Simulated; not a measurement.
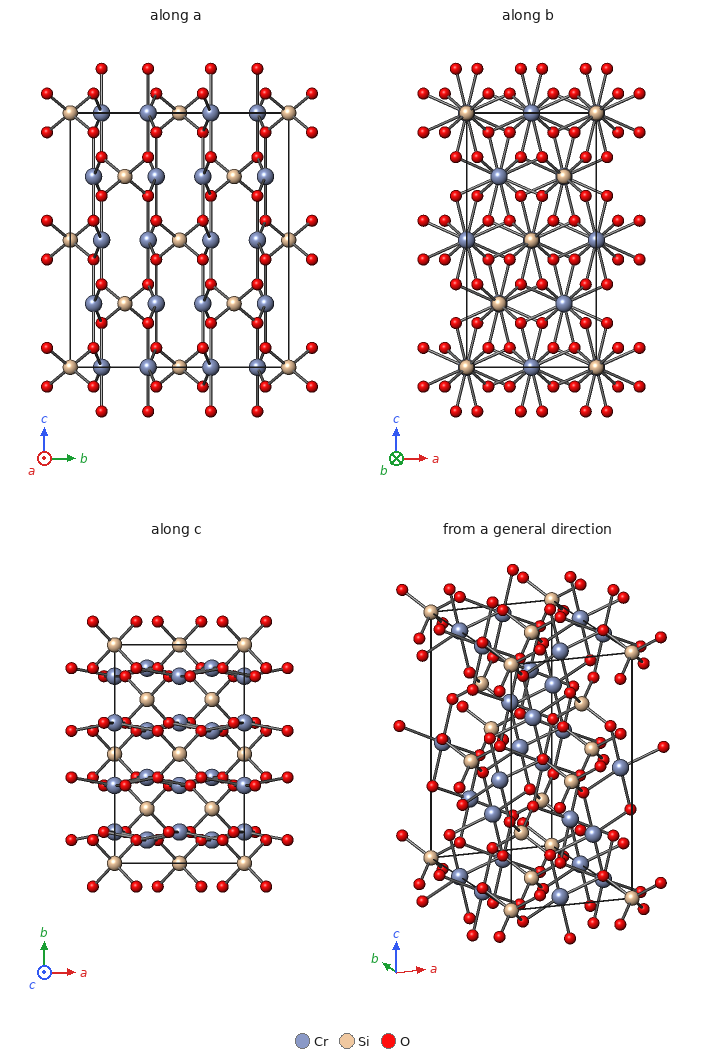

A ball-and-stick rendering, viewed along the a axis, along the b axis, along the c axis and from a general direction. The conventional unit cell is outlined; an atom on or near a face, edge or corner is repeated at each equivalent position. A few atoms beyond the faces are included.

The cell is given by a = 5.72 Å, b = 9.62 Å, c = 11.20 Å, α = 90.00°, β = 90.00°, γ = 90.00°.

The bonds drawn are Cr–O up to 2.52 Å, O–Si up to 2.05 Å (cut-off distances).

The composition is Cr$_{2}$SiO$_{4}$.

**What kind of lattice is this?**

Face-centred orthorhombic.

**How is Cr coordinated?**

Each Cr has four O in a distorted square planar arrangement at about 2.0 to 2.1 Å. Not all metal-metal contacts are counted.

**In how many dimensions do the bonds extend?**

The bonds build a three-dimensional framework.

The picture shows a structure as deposited in the Crystallography Open Database, scaled to 100.8 % of the listed volume; the geometry isn't optimised. The program was used for an electronic-structure calculation on it.

At this level of theory the cell isn't at rest (compressed, at 8 GPa and force components up to 0.7 eV/Å), so its distances can differ from those at equilibrium, the more so the softer the solid.

Cost: the run behind this (14 atoms in its input) took 4.1 min on 2 threads (processor not recorded). The program was a development build.
